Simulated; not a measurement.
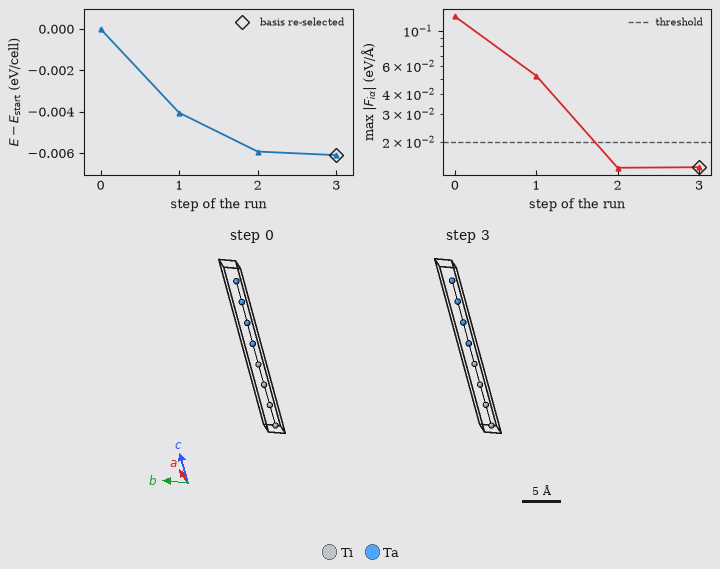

First and last geometry of a relaxation of an interface cell of composition TaTi, with the history of the run. A ball-and-stick model of the cell of the calculation, seen from a free direction.

Case: coherent stack.

These are results of DFT r2SCAN, scalar-relativistic, plane waves, PAW, not measurements. Settings: plane-wave cutoff 500 eV; k-point mesh 13 × 13 × 2; occupations gaussian; smearing width 0.1 eV; no spin polarisation; cell relaxed at fixed a, b, gamma; force threshold 0.02 eV/Å; at most 70 steps.

What do the curves and the structures tell?

Answer. It converged. The largest moves relative to the cell, 0.039 Å, are those of Ti atoms. Largest moves by element: Ti 0.039 Å, Ta 0.013 Å. Cell: a = b unchanged at 2.816 Å, c 22.777 → 22.865 Å (+0.4 %). Volume +0.3 %. Some distances before and after: Ti–Ti 2.816 → 2.861 Å, Ta–Ti 2.853 → 2.827 Å, Ta–Ti 3.281 → 3.264 Å, Ti–Ti 2.816 → 2.801 Å. The energy falls by 6.1 meV per cell of the calculation in 2 accepted moves (3 points after the start). The largest force component goes from 0.12 to 0.014 eV/Å. The pressure goes from 1.34 to 1.13 GPa. The SCF was repeated once at an unchanged geometry on a basis and grid sized afresh for the cell, which shifted the energy by 0.2 meV per cell of the calculation at most.

Time and hardware: the r2SCAN cell relaxation behind this (8 atoms in its input) took 1.7 min of wall time on 2 threads of Intel Xeon 6975P-C (Granite Rapids), with a peak memory of 1.4 GiB. The command was `dft run input.yaml --threads 2 --pin off --max-ram 5120MiB --backend cpu --events-out ev --progress --plain --runs-dir out`. The host was shared with other jobs. The program was a development build.
